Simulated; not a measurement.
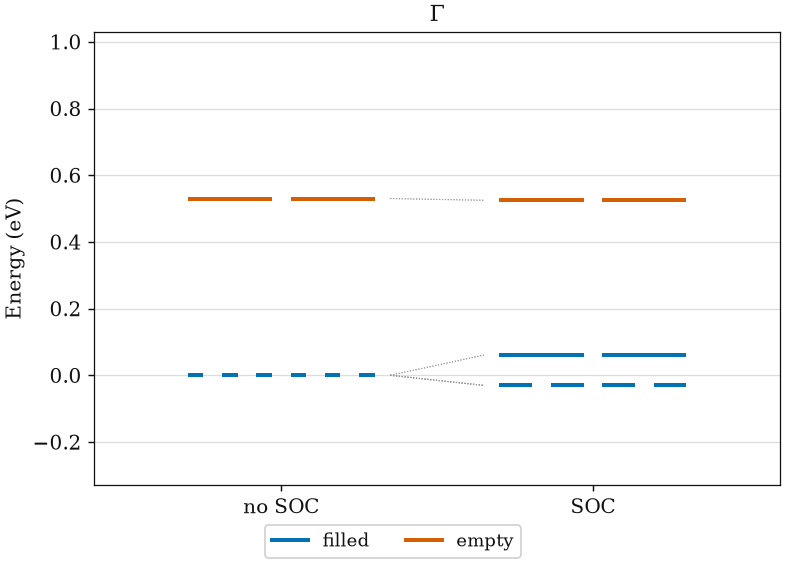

Levels at Γ, each bar one state with spin counted. Zero is the valence top without spin-orbit coupling, and the two sets are aligned on the mean of the six top valence states at Γ.

System: zincblende CuCl, space group F-43m (No. 216), 2 atoms in the primitive cell; cubic a = 5.420 Å. Run without spin-orbit coupling: PBE, built-in PAW set, 13×13×13 k mesh, 420 eV cutoff, Fermi-Dirac smearing of 0.05 eV. Run with it: PBE, built-in PAW set, 13×13×13 k mesh, 420 eV cutoff, Fermi-Dirac smearing of 0.05 eV. Neither carries moments.

Q: How does spin-orbit coupling split the valence top at Γ?

A: The threefold valence top at Γ (six states with spin) splits into a twofold level on top and a fourfold one 0.091 eV below it, the reverse of the usual order.

Q: What happens to the direct gaps?

A: The vertical gap goes from 0.53 to 0.46 eV at Γ.

LDA, GGA and most meta-GGA functionals understate gaps.

Timing: of two timed runs behind this (inputs of 2 atoms), the shorter took 17 s of wall time and the longer 24 s, on one thread of Intel Xeon 6975P-C (Granite Rapids), where recorded. Some hosts were shared, and the program was a development build.
